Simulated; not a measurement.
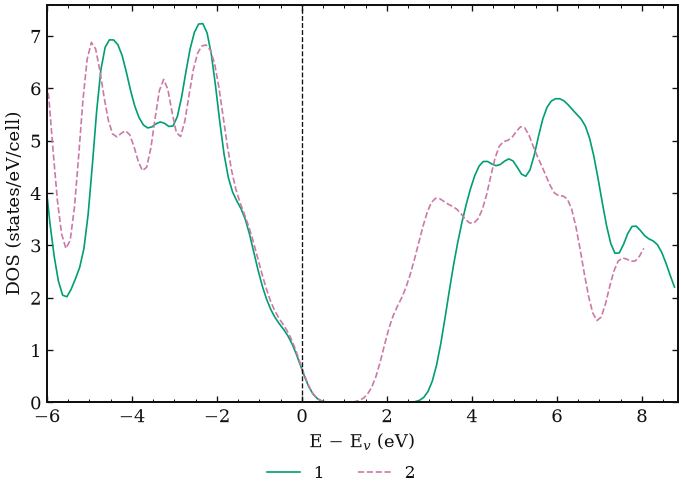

Total densities of states of Ta2O5, space group I4/mmm, 7 atoms in the primitive cell (a = 5.303 Å, c = 9.587 Å (tetragonal axes)), by two methods on the same cell. The DOS curves are built from the levels of the k mesh with Gaussians 0.55 eV wide, which also blur the band edges; ripples of that width can come from the mesh. Each is counted from its own valence-band top.

Q: Which curve is which? The methods: r2SCAN+U (8 eV), PBEsol.

A: 1 is r2SCAN+U (8 eV); 2 is PBEsol. r2SCAN+U (8 eV) gives a gap of 3.04 eV and PBEsol gives a gap of 1.63 eV.

Settings. r2SCAN+U (8 eV): Ta d U = 8 eV, built-in PAW, no spin polarisation, no spin-orbit coupling, 7×7×7 k mesh, 500 eV cutoff, Fermi-Dirac smearing of 0.05 eV. PBEsol: built-in PAW, no spin polarisation, no spin-orbit coupling, 7×7×7 k mesh, 420 eV cutoff, Fermi-Dirac smearing of 0.05 eV.

Gaps are the smallest over all k points computed. The cell is at −4 GPa in PBEsol and −1 GPa in r2SCAN+U (8 eV). Spin-orbit coupling is left out, which matters for Ta. The PAW data sets were made with another functional. The cell comes from a database of computed structures, and whether it is the stable form of this composition wasn't checked. LDA, GGA and most meta-GGA functionals understate gaps.

Wall time of the runs with 7 atoms in the input: PBEsol band structure, 12 s on 4 threads of Arm Neoverse V1; r2SCAN+U band structure, 12 s on 4 threads of Intel Xeon Platinum 8488C (Sapphire Rapids). The times give a sense of scale, and aren't a controlled comparison. The hosts were shared, and the program was a development build.
